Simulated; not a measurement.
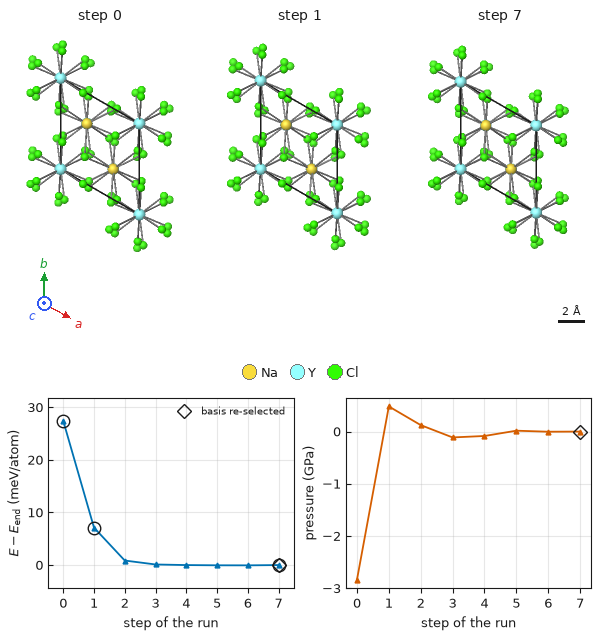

Frames of a relaxation of crystalline Na3YCl6 (built on the database structure type), marked on the history of the run. A ball-and-stick model of the conventional cell (3 times the calculation's cell), seen along the c axis. Lengths and directions refer to the drawn axes.

Level of theory: DFT, LDA, plane waves, PAW.

Input file:
```yaml
crystal:
  lattice:
    - [3.5613208383, 2.0561295446, 6.2878864813]
    - [-3.5613208383, 2.0561295446, 6.2878864813]
    - [0.0, -4.1122590893, 6.2878864813]
  atoms:
    - { symbol: Na, position: [0.8013341858, 0.8013341858, 0.8013341858] }
    - { symbol: Na, position: [0.5, 0.5, 0.5] }
    - { symbol: Na, position: [0.1986658142, 0.1986658142, 0.1986658142] }
    - { symbol: "Y", position: [0.0, 0.0, 0.0] }
    - { symbol: Cl, position: [0.2197297795, 0.629642116, 0.8934012358] }
    - { symbol: Cl, position: [0.8934012358, 0.2197297795, 0.629642116] }
    - { symbol: Cl, position: [0.629642116, 0.8934012358, 0.2197297795] }
    - { symbol: Cl, position: [0.370357884, 0.1065987642, 0.7802702205] }
    - { symbol: Cl, position: [0.1065987642, 0.7802702205, 0.370357884] }
    - { symbol: Cl, position: [0.7802702205, 0.370357884, 0.1065987642] }
kpoints:
  mp_grid: { grid: [4, 4, 4] }
hamiltonian:
  xc: lda
scf:
  occupations: { method: fermi_dirac, width: 0.02 }
relax:
  f_tol: 0.005
  cell: {}
output:
  write_density: true
  write_potential: true
  elf: true
  volumetric_format: npy
```

Command:
```bash
dft run input.yaml --threads 4 --pin off --max-ram 7372MiB --backend cpu --events-out ev --progress --plain --runs-dir out
```

Describe the path.

Answer. After 6 accepted moves (7 points after the start) the energy has fallen by 27.4 meV per atom. Largest force component: 0.2 eV/Å at the start, 0.001 eV/Å at the end. Pressure: −2.84 GPa at the start and 0.00 GPa at the end. The SCF was repeated once at an unchanged geometry on a basis and grid sized afresh for the cell, which shifted the energy by 0.1 meV per atom at most. The largest moves relative to the cell, 0.046 Å, are those of Cl5, Cl6, Cl7, Cl8, Cl9 and Cl10. Cl6 goes roughly along [−3 −2 0]. Largest moves by element: Cl 0.046 Å, Na 0.043 Å. Y stays in place. Cell: a = b 7.123 → 6.829 Å (−4.1 %), c 18.864 → 18.255 Å (−3.2 %). Volume −11.0 %. Some distances before and after: Na2–Cl10 2.859 → 2.711 Å, Na1–Cl5 2.995 → 2.875 Å, Na1–Cl10 2.785 → 2.672 Å, Y4–Cl10 2.655 → 2.596 Å. The space group stays R-3 (No. 148). Energy changes below include the shifts from bases selected anew. From step 0 to 1: Cl atoms move most (0.03 Å), volume −9.0 %, energy −20.3 meV per atom. From step 1 to 7: Cl atoms move most (0.07 Å), volume −2.2 %, energy −7.1 meV per atom.

| step | E − E(0), meV/atom | largest force component, eV/Å | pressure, GPa | volume, Å³/atom | note |
| --- | --- | --- | --- | --- | --- |
| 0 | 0.00 | 0.2025 | -2.84 | 27.626 |  |
| 1 | -20.31 | 0.3847 | 0.48 | 25.127 |  |
| 2 | -26.56 | 0.0638 | 0.12 | 24.422 |  |
| 3 | -27.31 | 0.0104 | -0.11 | 24.707 |  |
| 4 | -27.42 | 0.0060 | -0.08 | 24.655 |  |
| 5 | -27.47 | 0.0066 | 0.02 | 24.568 |  |
| 6 | -27.48 | 0.0010 | 0.00 | 24.576 |  |
| 7 | -27.42 | 0.0010 | 0.00 | 24.576 | same geometry, new basis |

Cost: the LDA relaxation behind this (10 atoms in its input) needed 11 s of wall time on 4 threads of Intel Xeon 6975P-C (Granite Rapids), with a peak memory of 0.78 GiB. The host was shared, and the program was a development build.
